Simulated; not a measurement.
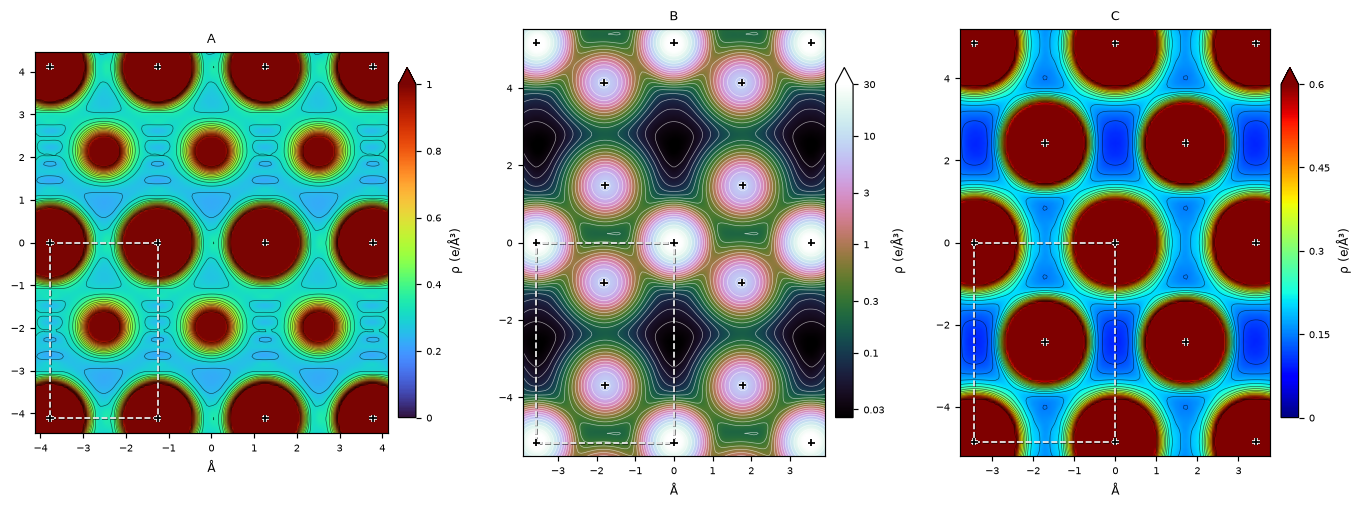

The valence electron density of 3 systems, each on a plane through atoms (crosses mark nuclei in the plane).

All numbers below come from Kohn-Sham DFT of a periodic cell, PBE, built-in PAW.

System 1: HfO₂, the (010) plane of the conventional cell. Space group P1; a structure from a database of computed crystals, not necessarily the ambient phase; changed on purpose from its base cell (atoms moved at random by about 0.05 A); not relaxed (largest force 1.6 eV/Å); computed pressure about 11 GPa in this cell.

```
Hf O
1.0
     3.55802    0.00000    0.00000
     0.00000    3.55802    0.00000
     0.00000    0.00000    5.17186
Hf O
2 4
Direct
  0.00208 0.01029 0.01088
  0.51312 0.50310 0.49438
  0.98779 0.50715 0.19614
  0.50208 0.99534 0.29651
  0.49375 0.00212 0.81003
  0.99675 0.49559 0.69163
```

System 2: YRh, the (011̄) plane of the conventional cell. Space group Pm-3m.

System 3: Co, the (010) plane of the conventional cell. Space group P-3m1; a cell that goes back to a database of computed crystals (as listed there, or changed since), not necessarily the ambient phase; not relaxed (largest force 0.4 eV/Å); computed pressure about −7 GPa in this cell; spin-polarised.

```xyz
2
Lattice="2.5201 0.0000 0.0000 -1.2600 2.1825 0.0000 0.0000 0.0000 4.1168" Properties=species:S:1:pos:R:3 pbc="T T T"
Co    0.0000    1.4550    3.0470
Co    1.2601    0.7275    1.0698
```

Q: Match each panel to its system.

A: Panel A is system 3, Co: the plane holds Co. Co–Co (2.52 Å): ρ at the midpoint is about 0.34 e/Å³. Panel B is system 1, HfO₂: the plane holds Hf and O. Hf–O (2.09 Å): the density is about 0.77 e/Å³ at the midpoint. Panel C is system 2, YRh: the plane holds Rh and Y. Y–Rh (2.97 Å): ρ at the midpoint is about 0.21 e/Å³.

Time and hardware: 3 timed runs behind this (PBE single point; inputs of 2 to 6 atoms) took 1.6 to 43 s of wall time each, on 2 threads of Intel Xeon at 2.7 GHz. Launch command: `dft run input.yaml --threads 2 --pin off --max-ram 5120MiB --backend cpu --events-out ev --progress --plain --runs-dir out`. The hosts were shared, so the times are rough. The program was a development build.
